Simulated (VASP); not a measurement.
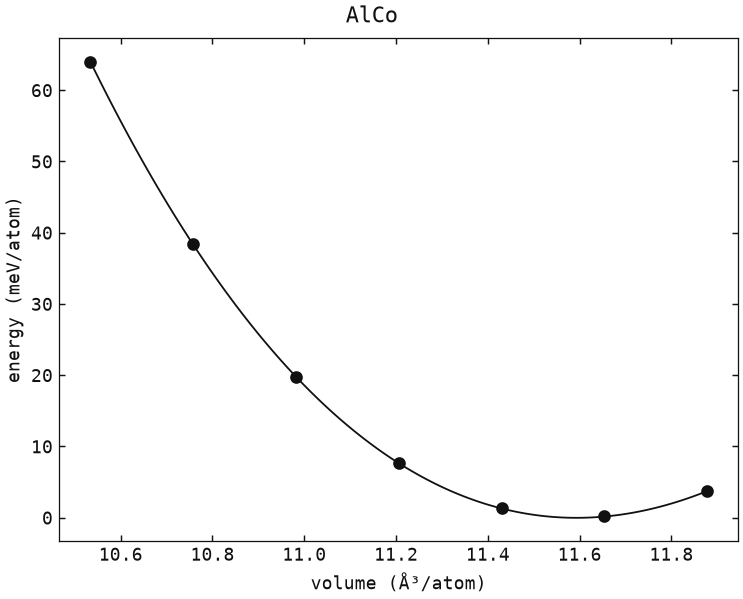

The plot gives the computed energy against volume for AlCo, space group Pm-3m (No. 221).

Starting cell:
```yaml
crystal:
  lattice:
    - [2.81940, 0.00000, 0.00000]
    - [0.00000, 2.81940, 0.00000]
    - [0.00000, 0.00000, 2.81940]
  atoms:
    - { symbol: Co, position: [0.50000, 0.50000, 0.50000] }
    - { symbol: Al, position: [0.00000, 0.00000, 0.00000] }
```

Computed with VASP 6.6.1: plane-wave DFT, collinear spins; energies at scaled volumes of the given cell, shape and fractions fixed, counted from the fit's minimum, third-order Birch-Murnaghan fit. Level: PBE, collinear spin.

```
       setting                                 value
        k mesh                                 9×9×9
   occupations                           Fermi–Dirac
smearing width                               0.05 eV
    potentials  VASP PAW PBE potentials, recommended
   wave cutoff                                520 eV
```

From this curve and the settings, what does the calculation give for the pressure at the same points?

The pressure falls from 21.08 GPa at volume 10.53 Å³/atom to −4.12 GPa at 11.88 Å³/atom, and changes sign near 11.60 Å³/atom.

| volume (Å³/atom) | pressure (GPa) |
| --- | --- |
| 10.53 | 21.08 |
| 10.76 | 15.73 |
| 10.98 | 10.90 |
| 11.21 | 6.54 |
| 11.43 | 2.61 |
| 11.65 | −0.92 |
| 11.88 | −4.12 |

Wall time of the runs with 2 atoms in the input: PBE single point, 15 s; PBE equation of state (6 runs), 17 s to 2.1 min each. They ran on one MPI rank of Intel Xeon Platinum 8488C (Sapphire Rapids). Launch command: `mpirun -np 1 vasp_std > vasp.out`. Each time covers all that its run computed. The hosts were shared with other jobs, which can slow a run.
